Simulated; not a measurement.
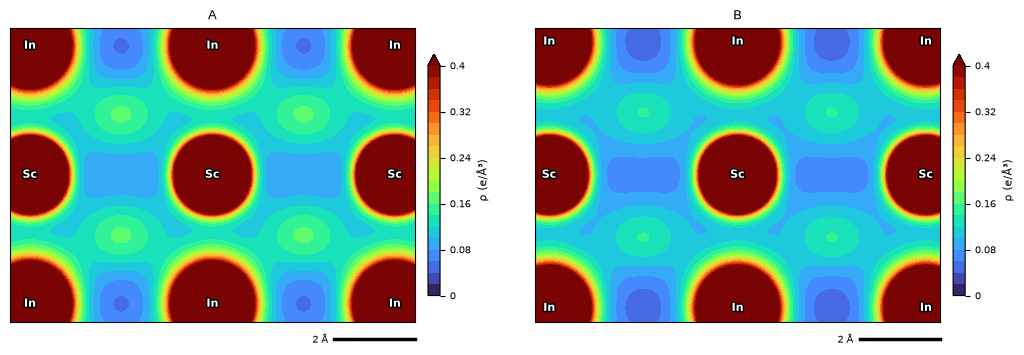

ScIn3. The valence pseudo-density of two cells that differ in size, on the (110) plane of each (indices in the axes of the calculation cell), at one length scale and on one colour scale; one has 23.4 and the other 25.7 Å³ an atom.

All numbers below come from DFT PBE, scalar-relativistic, plane waves, PAW.

Core electrons are frozen (PAW), and the valence fields are smoothed inside the atomic spheres.

Which panel shows the smaller cell, and what does the compression change?

Answer. Panel A is the smaller cell, by 9 % in volume. From the larger cell to the smaller, the shortest Sc–In contact goes from 3.31 to 3.21 Å, and the density at its midpoint from 0.12 to 0.14 e/Å³; the pressure goes from −4.3 to 0.0 GPa.

Run times: of two timed runs behind this (PBE single point; inputs of 4 atoms), the shorter took 12 s of wall time and the longer 42 s, on one thread of Arm Neoverse V1. The hosts were shared, so the times are rough. The program was a development build.
